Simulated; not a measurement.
SiO2

SiO2, 60 atoms, a = 10.29 Å, b = 11.99 Å, c = 10.07 Å, α = 90.00°, β = 90.00°, γ = 90.00°.

Space group Cccm; a cell that goes back to a database of computed crystals (as listed there, or changed since), not necessarily the ambient phase; not relaxed (largest force 0.5 eV/Å); computed pressure about 3 GPa in this cell.

The calculation used an electronic-structure code, DFT, PBE, plane-wave PAW, default files, scalar-relativistic.

The density is the valence pseudo-density of a PAW calculation; it isn't the true density close to the nuclei.

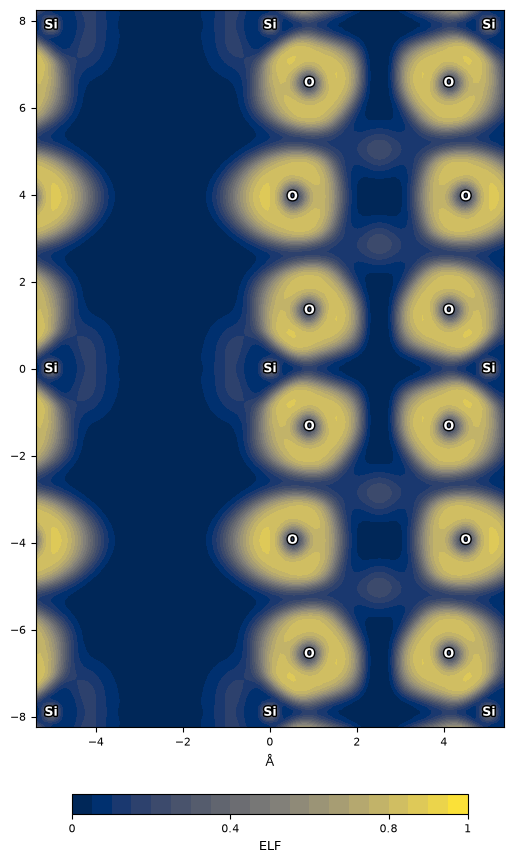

Figure 1. Electron localisation function on the (11̄0) plane of the conventional cell.

Read the bonding off the picture.

Answer.
- Atoms in the plane: Si and O.
- Atoms just off the plane (Si, 0.8 Å away) can leave unmarked features too.
- Si–O (1.62 Å): the ELF peaks at about 0.85 between the atoms, as expected for a shared but strongly polarised pair.
- The ELF also peaks beside O, away from the bonds: lone-pair regions.

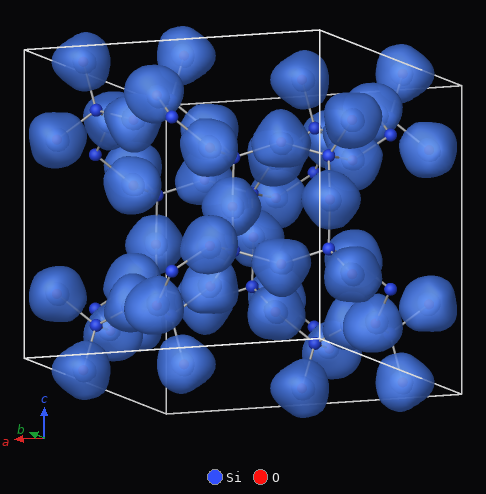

Figure 2. Isosurface of the ELF at 0.7 (blue), seen at an oblique angle. Only the valence region is drawn (cores and ρ < 0.01 e/Å³ removed). Sticks mark near contacts.

Where are the electrons localised?

Answer. At this value the surface marks out 40 regions on O in which the atom's valence shell and bonds are merged, counted in one cell of 60 atoms. Regions shared between cells count once.


Si–O (1.61 Å): the ELF peaks at about 0.85 between the atoms (a shared but strongly polarised pair).

Metal or insulator at this level of theory?

Answer. It is gapped, with a Kohn–Sham gap of 5.8 eV on the k-point mesh, an upper bound to the gap of this method.

A run of the calculation behind this (30 atoms in its input) took 1.8 min of wall time on one thread of Arm Neoverse V1. The command was `dft run input.yaml --threads 1 --pin off --max-ram 2560MiB --backend cpu --events-out ev --progress --plain --runs-dir out`. The host was shared, so the time is rough. The program was a development build.
